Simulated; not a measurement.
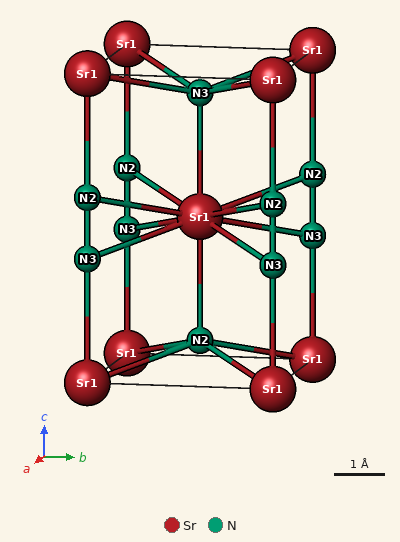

*The structure as given in the input (ball-and-stick view of the cell 2 times as large as that of the calculation, set on its symmetry axes, seen slightly off an axis; atoms are numbered from 1 in the order of the input).*

Near neighbours in the crystal (not all of them lie inside the picture): Sr has 10 N at 2.52 to 2.77 Å; N has 1 N at 1.25 Å and 5 Sr at 2.52 to 2.77 Å.

**SrN$_{2}$: geometry relaxation (part 1 of 2)**

System: SrN$_{2}$ (3 atoms in the cell).
Method: DFT, PBE, plane waves, PAW, no spin polarisation.

The structure derives from a Materials Project entry. Figures and captions count atoms from 1; the log counts them from 0 in places.

**The program's output**
```
Engine: dft, x86_64-unknown-linux-gnu
Pseudopotentials: kind: paw
Pseudopotential: Sr, paw, valence charge 10, recommended cutoff 420 eV (normal), Sr.paw
Pseudopotential: N, paw, valence charge 5, recommended cutoff 420 eV (normal), N.paw
Functional definition: PBE
  parameter kappa = 0.804
  parameter beta = 0.06672455060314922
  exchange = pbe_x(kappa = kappa, mu = beta*pi^2/3)
  correlation = pbe_c(beta = beta)
Crystal: 3 atoms, lattice volume = 45.679 Å³
Basis set: ecut = 420 eV, 895 PW (Γ), exchange–correlation on 60×60×60 points (8 copies of the dense FFT grid, shifted against one another)
Bands: 14, of which v1, the nominal top of the filled ones, is band 10 counted from 1 (9 counted from 0)
Symmetry: 16 space group operations
Space group: I4/mmm (ITA 139), of the structure as read, at distance tolerance 3.6e-5 Å
k-points: 30 of 216
Non-local potential: Sr, projectors of the file, l = 0: 3, l = 1: 2, l = 2: 2
Non-local potential: N, projectors of the file, l = 0: 2, l = 1: 2, l = 2: 1
PAW form: soft (Blöchl's): semilocal exchange-correlation on the pseudo side does not see the compensation charge
PAW one-centre angular grid: Sr, 110 points (default); XC on 64 Gauss nodes
PAW one-centre angular grid: N, 110 points (default); XC on 64 Gauss nodes
Initial density: superposition of atomic densities (neutral atoms: chi_scale 0, normalization atom), corrected by the library's trained network
Initial wavefunctions: pseudopotential atomic-orbital guess
Functional: x = pbe(κ = 0.804, μ = 0.2195149727645171), c = pbe(β = 0.06672455060314922)
SCF iter   1: F=—  HF=-4313.679171 eV  |F-HF|=—  |Δ(HF+E_count)|=         —  Δρ=1.76e-3  dr2=5.98e-4  ethr=1.77e-3  ⟨swp⟩=6.3  Hψ=2882  notcnv=0
preconditioner: auto → Kerker (q_TF=auto, 2.377 Å⁻¹)  [metal: Δε(μ)=0.132 eV  Ē_g=15.350 eV  σ=0.100 eV  W_gap=0.48  n_scr=14 (ndim 8)  ℏωp=23.3 eV  f_vac=0.000  D(μ)=1.72/eV (n_scr^D=14)]
SCF iter   2: F=—  HF=-4313.682037 eV  |F-HF|=—  |Δ(HF+E_count)|=   2.87e-3  Δρ=1.12e-3  dr2=4.30e-4  ethr=2.99e-6  ⟨swp⟩=3.0  Hψ=1054  notcnv=0
SCF iter   3: F=—  HF=-4313.682679 eV  |F-HF|=—  |Δ(HF+E_count)|=   6.43e-4  Δρ=6.66e-4  dr2=1.76e-4  ethr=2.15e-6  ⟨swp⟩=2.6  Hψ=699  notcnv=0
SCF iter   4: F=—  HF=-4313.682633 eV  |F-HF|=—  |Δ(HF+E_count)|=   4.68e-5  Δρ=2.01e-4  dr2=1.49e-5  ethr=8.82e-7  ⟨swp⟩=2.0  Hψ=537  notcnv=0
SCF iter   5: F=—  HF=-4313.682650 eV  |F-HF|=—  |Δ(HF+E_count)|=   1.72e-5  Δρ=3.03e-5  dr2=4.05e-7  ethr=7.47e-8  ⟨swp⟩=2.5  Hψ=637  notcnv=0
SCF iter   6: F=-4313.682650 eV  HF=-4313.682650 eV  |F-HF|=1.71e-8  |Δ(HF+E_count)|=   2.60e-7  Δρ=7.23e-6  dr2=2.77e-8  ethr=5.00e-10  ⟨swp⟩=7.1  Hψ=2256  notcnv=0
SCF 1 converged in 6 iterations: F = -4313.682650 eV  dr2 = 2.77e-8
  greatest PAW one-centre occupation: 0.986 electrons in one spin orbital (limit 2), on the Sr atom at site 0 (counted from 0), in its partial waves of l = 0
relax step   1: F+E_penalty+E_count = -4313.68265020 eV  Δ(F+E_penalty+E_count) = +0.000e0 eV  max|allowed force component| = 6.030e-2 eV/Å  Δτ_max = 0.0000 Å  P = +1.048 GPa  Ω = 45.679 Å³  (6 SCF iters, dr2 threshold 1.00e-7 eV, accepted)
Crystal: 3 atoms, lattice volume = 46.995 Å³
Basis set: ecut = 420 eV, 935 PW (Γ), exchange–correlation on 60×60×60 points (8 copies of the dense FFT grid, shifted against one another)
Initial density: handed on by an earlier stage of this run
Initial wavefunctions: those handed on with the density
iter 1 solved again at ethr=2.58e-6 eV; its pass at ethr=3.10e-3 eV (dr2=5.16e-4 eV) is discarded
SCF iter   1: F=—  HF=-4313.680376 eV  |F-HF|=—  |Δ(HF+E_count)|=         —  Δρ=1.06e-3  dr2=4.84e-4  ethr=2.58e-6  ⟨swp⟩=2.7  Hψ=3350  notcnv=0
preconditioner: auto → Kerker (q_TF=auto, 2.366 Å⁻¹)  [metal: Δε(μ)=0.008 eV  Ē_g=15.238 eV  σ=0.100 eV  W_gap=0.04  n_scr=14 (ndim 8)  ℏωp=23.0 eV  f_vac=0.000  D(μ)=1.77/eV (n_scr^D=14)]
SCF iter   2: F=—  HF=-4313.680374 eV  |F-HF|=—  |Δ(HF+E_count)|=   2.17e-6  Δρ=6.25e-4  dr2=1.98e-4  ethr=2.42e-6  ⟨swp⟩=1.1  Hψ=431  notcnv=0
SCF iter   3: F=—  HF=-4313.680401 eV  |F-HF|=—  |Δ(HF+E_count)|=   2.73e-5  Δρ=1.84e-4  dr2=2.23e-5  ethr=9.89e-7  ⟨swp⟩=2.8  Hψ=739  notcnv=0
SCF iter   4: F=—  HF=-4313.680404 eV  |F-HF|=—  |Δ(HF+E_count)|=   2.42e-6  Δρ=5.54e-5  dr2=1.39e-6  ethr=1.11e-7  ⟨swp⟩=2.2  Hψ=694  notcnv=0
SCF iter   5: F=-4313.680405 eV  HF=-4313.680405 eV  |F-HF|=8.26e-8  |Δ(HF+E_count)|=   8.83e-7  Δρ=1.21e-5  dr2=7.57e-8  ethr=1.50e-9  ⟨swp⟩=7.0  Hψ=2283  notcnv=0
SCF 2 converged in 5 iterations: F = -4313.680405 eV  dr2 = 7.57e-8
relax step   2: F+E_penalty+E_count = -4313.68040479 eV  Δ(F+E_penalty+E_count) = +2.245e-3 eV  max|allowed force component| = 1.103e-2 eV/Å  Δτ_max = 0.0009 Å  P = -0.884 GPa  Ω = 46.995 Å³  energy of the carried Pulay correction = -3.122e-3 eV  (5 SCF iters, dr2 threshold 3.00e-7 eV, accepted)
Crystal: 3 atoms, lattice volume = 46.397 Å³
iter 1 solved again at ethr=7.48e-7 eV; its pass at ethr=3.10e-3 eV (dr2=1.50e-4 eV) is discarded
SCF iter   1: F=—  HF=-4313.683626 eV  |F-HF|=—  |Δ(HF+E_count)|=         —  Δρ=4.37e-4  dr2=7.71e-5  ethr=7.48e-7  ⟨swp⟩=3.1  Hψ=3151  notcnv=0
preconditioner: auto → Kerker (q_TF=auto, 2.371 Å⁻¹)  [metal: Δε(μ)=0.004 eV  Ē_g=15.281 eV  σ=0.100 eV  W_gap=0.03  n_scr=14 (ndim 8)  ℏωp=23.1 eV  f_vac=0.000  D(μ)=1.75/eV (n_scr^D=14)]
SCF iter   2: F=—  HF=-4313.683641 eV  |F-HF|=—  |Δ(HF+E_count)|=   1.48e-5  Δρ=2.74e-4  dr2=3.61e-5  ethr=3.86e-7  ⟨swp⟩=1.0  Hψ=420  notcnv=0
SCF iter   3: F=—  HF=-4313.683645 eV  |F-HF|=—  |Δ(HF+E_count)|=   4.22e-6  Δρ=5.85e-5  dr2=1.84e-6  ethr=1.81e-7  ⟨swp⟩=2.4  Hψ=710  notcnv=0
SCF iter   4: F=-4313.683646 eV  HF=-4313.683645 eV  |F-HF|=1.24e-7  |Δ(HF+E_count)|=   6.38e-7  Δρ=2.11e-5  dr2=1.83e-7  ethr=1.50e-9  ⟨swp⟩=6.8  Hψ=2324  notcnv=0
SCF 3 converged in 4 iterations: F = -4313.683646 eV  dr2 = 1.83e-7
relax step   3: F+E_penalty+E_count = -4313.68364553 eV  Δ(F+E_penalty+E_count) = -3.241e-3 eV  max|allowed force component| = 1.235e-2 eV/Å  Δτ_max = 0.0009 Å  P = -0.039 GPa  Ω = 46.397 Å³  energy of the carried Pulay correction = -1.714e-3 eV  (4 SCF iters, dr2 threshold 3.00e-7 eV, accepted)
Crystal: 3 atoms, lattice volume = 46.370 Å³
iter 1 solved again at ethr=5.02e-9 eV; its pass at ethr=3.10e-3 eV (dr2=1.00e-6 eV) is discarded
SCF iter   1: F=—  HF=-4313.683705 eV  |F-HF|=—  |Δ(HF+E_count)|=         —  Δρ=5.34e-5  dr2=1.22e-6  ethr=5.02e-9  ⟨swp⟩=2.7  Hψ=2950  notcnv=0
preconditioner: auto → Kerker (q_TF=auto, 2.372 Å⁻¹)  [metal: Δε(μ)=0.005 eV  Ē_g=15.283 eV  σ=0.100 eV  W_gap=0.03  n_scr=14 (ndim 8)  ℏωp=23.1 eV  f_vac=0.000  D(μ)=1.75/eV (n_scr^D=14)]
SCF iter   2: F=—  HF=-4313.683717 eV  |F-HF|=—  |Δ(HF+E_count)|=   1.17e-5  Δρ=2.81e-5  dr2=4.28e-7  ethr=5.02e-9  ⟨swp⟩=2.4  Hψ=569  notcnv=0
SCF iter   3: F=—  HF=-4313.683717 eV  |F-HF|=—  |Δ(HF+E_count)|=   8.27e-8  Δρ=1.04e-5  dr2=6.55e-8  ethr=2.14e-9  ⟨swp⟩=2.5  Hψ=592  notcnv=0
SCF iter   4: F=-4313.683717 eV  HF=-4313.683717 eV  |F-HF|=1.92e-9  |Δ(HF+E_count)|=   3.98e-8  Δρ=2.35e-6  dr2=2.79e-9  ethr=4.87e-11  ⟨swp⟩=3.9  Hψ=1930  notcnv=0
SCF 4 converged in 4 iterations: F = -4313.683717 eV  dr2 = 2.79e-9
relax step   4: F+E_penalty+E_count = -4313.68371725 eV  Δ(F+E_penalty+E_count) = -7.172e-5 eV  max|allowed force component| = 4.146e-3 eV/Å  Δτ_max = 0.0002 Å  P = -0.001 GPa  Ω = 46.370 Å³  energy of the carried Pulay correction = -1.650e-3 eV  (4 SCF iters, dr2 threshold 9.73e-9 eV, accepted)
Initial wavefunctions: pseudopotential atomic-orbital guess (no wavefunctions were taken with the density)
iter 1 solved again at ethr=1.37e-6 eV; its pass at ethr=3.10e-3 eV (dr2=2.74e-4 eV) is discarded
SCF iter   1: F=—  HF=-4313.685754 eV  |F-HF|=—  |Δ(HF+E_count)|=         —  Δρ=9.06e-5  dr2=5.85e-7  ethr=1.37e-6  ⟨swp⟩=3.1  Hψ=3997  notcnv=0
eigensolver tolerance schedule: the retry pair's looser diagonalisation over-reported the residual by 467.21 of it (diagonalisation noise at 0.26 of the residual, at the tolerance the schedule requests for it); recorded, not acted on — ethr = c·dr2/N_el stays at c = 1.0e-1
preconditioner: auto → Kerker (q_TF=auto, 2.372 Å⁻¹)  [metal: Δε(μ)=0.006 eV  Ē_g=15.283 eV  σ=0.100 eV  W_gap=0.03  n_scr=14 (ndim 8)  ℏωp=23.1 eV  f_vac=0.000  D(μ)=1.75/eV (n_scr^D=14)]
SCF iter   2: F=—  HF=-4313.685769 eV  |F-HF|=—  |Δ(HF+E_count)|=   1.50e-5  Δρ=4.61e-5  dr2=1.15e-7  ethr=2.93e-9  ⟨swp⟩=2.8  Hψ=776  notcnv=0
SCF iter   3: F=—  HF=-4313.685770 eV  |F-HF|=—  |Δ(HF+E_count)|=   9.51e-7  Δρ=8.29e-6  dr2=5.95e-9  ethr=5.77e-10  ⟨swp⟩=2.0  Hψ=692  notcnv=0
SCF iter   4: F=—  HF=-4313.685770 eV  |F-HF|=—  |Δ(HF+E_count)|=   2.68e-8  Δρ=6.02e-7  dr2=1.26e-10  ethr=2.98e-11  ⟨swp⟩=2.0  Hψ=693  notcnv=0
SCF iter   5: F=-4313.685770 eV  HF=-4313.685770 eV  |F-HF|=2.55e-11  |Δ(HF+E_count)|=  1.34e-10  Δρ=2.04e-7  dr2=2.22e-11  ethr=1.00e-12  ⟨swp⟩=8.0  Hψ=2578  notcnv=0
SCF 5 converged in 5 iterations: F = -4313.685770 eV  dr2 = 2.22e-11
relax step   5: F+E_penalty+E_count = -4313.68576969 eV  Δ(F+E_penalty+E_count) = -2.052e-3 eV  max|allowed force component| = 3.618e-3 eV/Å  Δτ_max = 0.0000 Å  P = +0.060 GPa  Ω = 46.370 Å³  stress off target by 1.04e-1 GPa  SCF on the basis re-selected at this cell (its energy is not comparable with the rows above)  (5 SCF iters)
basis re-selected at this cell: Δ(F+E_penalty+E_count) = -2.052e-3 eV, ΔP = +0.061 GPa vs the last step (what re-selecting the basis moved, of the pressure what is left beyond the Pulay correction that the steps carried, after the strain that the cell walked since its last selection, with what the two solves' SCF thresholds leave and, on support functions, any second-order correction that the steps lacked; it is no measure of the basis error at this ecutwfc). This SCF's stress stands 1.04e-1 GPa from its target on what of the cell is left free (relax.cell.stress_tol is 5.00e-2 GPa) and its largest allowed force component is 3.62e-3 eV/Å (relax.f_tol is 5.00e-3 eV/Å): not within both, so this SCF does not close the relaxation
Crystal: 3 atoms, lattice volume = 46.420 Å³
iter 1 solved again at ethr=1.30e-8 eV; its pass at ethr=3.10e-3 eV (dr2=2.60e-6 eV) is discarded
SCF iter   1: F=—  HF=-4313.685652 eV  |F-HF|=—  |Δ(HF+E_count)|=         —  Δρ=7.56e-5  dr2=2.58e-6  ethr=1.30e-8  ⟨swp⟩=3.2  Hψ=3093  notcnv=0
preconditioner: auto → Kerker (q_TF=auto, 2.371 Å⁻¹)  [metal: Δε(μ)=0.007 eV  Ē_g=15.280 eV  σ=0.100 eV  W_gap=0.04  n_scr=14 (ndim 8)  ℏωp=23.1 eV  f_vac=0.000  D(μ)=1.75/eV (n_scr^D=14)]
SCF iter   2: F=—  HF=-4313.685663 eV  |F-HF|=—  |Δ(HF+E_count)|=   1.14e-5  Δρ=4.55e-5  dr2=1.15e-6  ethr=1.29e-8  ⟨swp⟩=1.0  Hψ=420  notcnv=0
SCF iter   3: F=—  HF=-4313.685663 eV  |F-HF|=—  |Δ(HF+E_count)|=   2.89e-7  Δρ=8.95e-6  dr2=4.73e-8  ethr=5.75e-9  ⟨swp⟩=3.0  Hψ=805  notcnv=0
SCF iter   4: F=-4313.685663 eV  HF=-4313.685663 eV  |F-HF|=2.54e-9  |Δ(HF+E_count)|=   6.37e-9  Δρ=3.45e-6  dr2=4.56e-9  ethr=1.35e-10  ⟨swp⟩=5.0  Hψ=1630  notcnv=0
SCF 6 converged in 4 iterations: F = -4313.685663 eV  dr2 = 4.56e-9
relax step   6: F+E_penalty+E_count = -4313.68566267 eV  Δ(F+E_penalty+E_count) = +1.070e-4 eV  max|allowed force component| = 1.405e-2 eV/Å  Δτ_max = 0.0000 Å  P = +0.020 GPa  Ω = 46.420 Å³  energy of the carried Pulay correction = -1.278e-4 eV  (4 SCF iters, dr2 threshold 2.70e-8 eV, accepted)
Crystal: 3 atoms, lattice volume = 46.422 Å³
iter 1 solved again at ethr=2.41e-9 eV; its pass at ethr=3.10e-3 eV (dr2=4.81e-7 eV) is discarded
SCF iter   1: F=—  HF=-4313.685646 eV  |F-HF|=—  |Δ(HF+E_count)|=         —  Δρ=4.09e-5  dr2=4.97e-7  ethr=2.41e-9  ⟨swp⟩=2.0  Hψ=2645  notcnv=0
preconditioner: auto → Kerker (q_TF=auto, 2.371 Å⁻¹)  [metal: Δε(μ)=0.007 eV  Ē_g=15.278 eV  σ=0.100 eV  W_gap=0.04  n_scr=14 (ndim 8)  ℏωp=23.1 eV  f_vac=0.000  D(μ)=1.75/eV (n_scr^D=14)]
SCF iter   2: F=—  HF=-4313.685658 eV  |F-HF|=—  |Δ(HF+E_count)|=   1.16e-5  Δρ=1.66e-5  dr2=5.42e-8  ethr=2.41e-9  ⟨swp⟩=2.0  Hψ=571  notcnv=0
SCF iter   3: F=-4313.685658 eV  HF=-4313.685658 eV  |F-HF|=1.12e-9  |Δ(HF+E_count)|=   6.33e-9  Δρ=4.58e-6  dr2=4.65e-9  ethr=6.17e-11  ⟨swp⟩=5.6  Hψ=1690  notcnv=0
SCF 7 converged in 3 iterations: F = -4313.685658 eV  dr2 = 4.65e-9
relax step   7: F+E_penalty+E_count = -4313.68565753 eV  Δ(F+E_penalty+E_count) = +5.135e-6 eV  max|allowed force component| = 3.007e-4 eV/Å  Δτ_max = 0.0001 Å  P = +0.000 GPa  Ω = 46.422 Å³  energy of the carried Pulay correction = -1.346e-4 eV  (3 SCF iters, dr2 threshold 1.23e-8 eV, accepted)
iter 1 solved again at ethr=1.31e-6 eV; its pass at ethr=3.10e-3 eV (dr2=2.61e-4 eV) is discarded
SCF iter   1: F=—  HF=-4313.685770 eV  |F-HF|=—  |Δ(HF+E_count)|=         —  Δρ=9.44e-6  dr2=7.34e-9  ethr=1.31e-6  ⟨swp⟩=3.2  Hψ=3998  notcnv=0
eigensolver tolerance schedule: the retry pair's looser diagonalisation over-reported the residual by 35567.17 of it (diagonalisation noise at an unbounded share of the residual, at the tolerance the schedule requests for it); recorded, not acted on — ethr = c·dr2/N_el stays at c = 1.0e-1
SCF iter   2: F=—  HF=-4313.685777 eV  |F-HF|=—  |Δ(HF+E_count)|=   6.96e-6  Δρ=4.42e-6  dr2=3.25e-9  ethr=3.67e-11  ⟨swp⟩=4.1  Hψ=1146  notcnv=0
SCF iter   3: F=—  HF=-4313.685777 eV  |F-HF|=—  |Δ(HF+E_count)|=   4.43e-9  Δρ=1.86e-6  dr2=5.28e-10  ethr=1.62e-11  ⟨swp⟩=2.0  Hψ=580  notcnv=0
SCF iter   4: F=—  HF=-4313.685777 eV  |F-HF|=—  |Δ(HF+E_count)|=  9.55e-10  Δρ=4.18e-7  dr2=5.48e-11  ethr=2.64e-12  ⟨swp⟩=3.0  Hψ=727  notcnv=0
SCF iter   5: F=-4313.685777 eV  HF=-4313.685777 eV  |F-HF|=1.82e-12  |Δ(HF+E_count)|=  2.36e-11  Δρ=1.01e-7  dr2=2.20e-12  ethr=1.00e-12  ⟨swp⟩=8.0  Hψ=2458  notcnv=0
SCF 8 converged in 5 iterations: F = -4313.685777 eV  dr2 = 2.20e-12
relax step   8: F+E_penalty+E_count = -4313.68577666 eV  Δ(F+E_penalty+E_count) = -1.191e-4 eV  max|allowed force component| = 3.210e-4 eV/Å  Δτ_max = 0.0000 Å  P = +0.003 GPa  Ω = 46.422 Å³  stress off target by 4.59e-3 GPa  SCF on the basis re-selected at this cell (its energy is not comparable with the rows above)  (5 SCF iters)
```

The PBE cell relaxation behind this (3 atoms in its input) needed 21 s of wall time on one thread of Intel Xeon at 2.5 GHz (Skylake/Cascade Lake), with a peak memory of 0.34 GiB. The command was `dft run input.yaml --threads 1 --pin off --max-ram 2560MiB --backend cpu --events-out ev --progress --plain --runs-dir out`. The host was shared, and the program was a development build.
